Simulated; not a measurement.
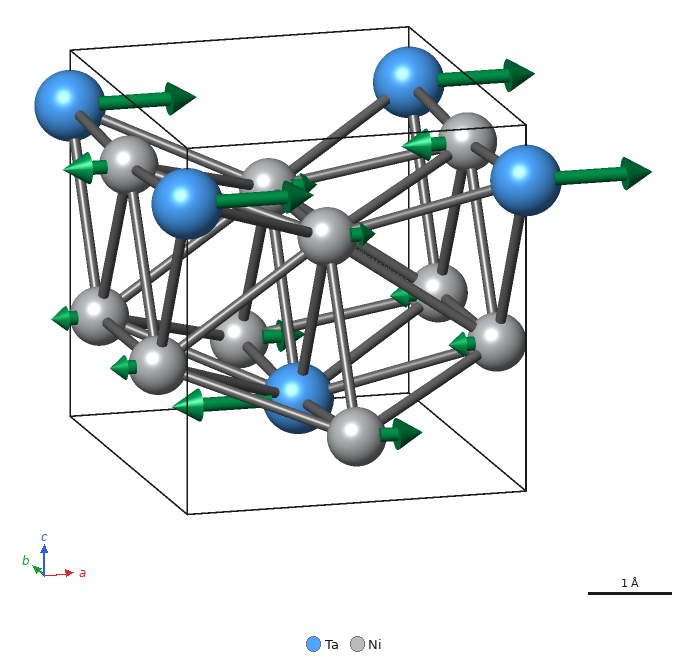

The lowest optical mode of a crystal of TaNi3, space group Pmmn (No. 59), at the zone centre. The green arrows are the displacements of the atoms (eigenvector over the root of the mass), of arbitrary overall length and sign. The picture is a ball-and-stick view of the cell of the calculation, seen slightly off an axis.

Method: DFT PBE, scalar-relativistic, plane waves, PAW. (plane-wave cutoff 420 eV; k-point mesh 10 × 8 × 8; occupations fermi dirac; smearing width 0.15 eV; no spin polarisation)

The frequencies depend somewhat on the k-mesh and the smearing.

Is the structure stable against all modes at this point?

Yes: this softest mode has a real frequency, and so have all others here. That speaks for this wave vector alone: the rest of the zone isn't judged here. This is the B₂g mode at 105 cm⁻¹, the lowest optical level, Raman-active by symmetry. All motion is along a; atoms of one kind move against one another, with no net shift of any sublattice; the kinetic energy is shared as Ta 90 %, Ni 10 %.

The PBE phonon run behind this took 18 min of wall time on 4 threads of Intel Xeon 6975P-C (Granite Rapids), with a peak memory of 4.6 GiB. Launch command: `dft run input.yaml --threads 4 --pin off --max-ram 8192MiB --backend cpu --events-out ev --progress --plain --runs-dir out`. The host was shared, and the program was a development build.
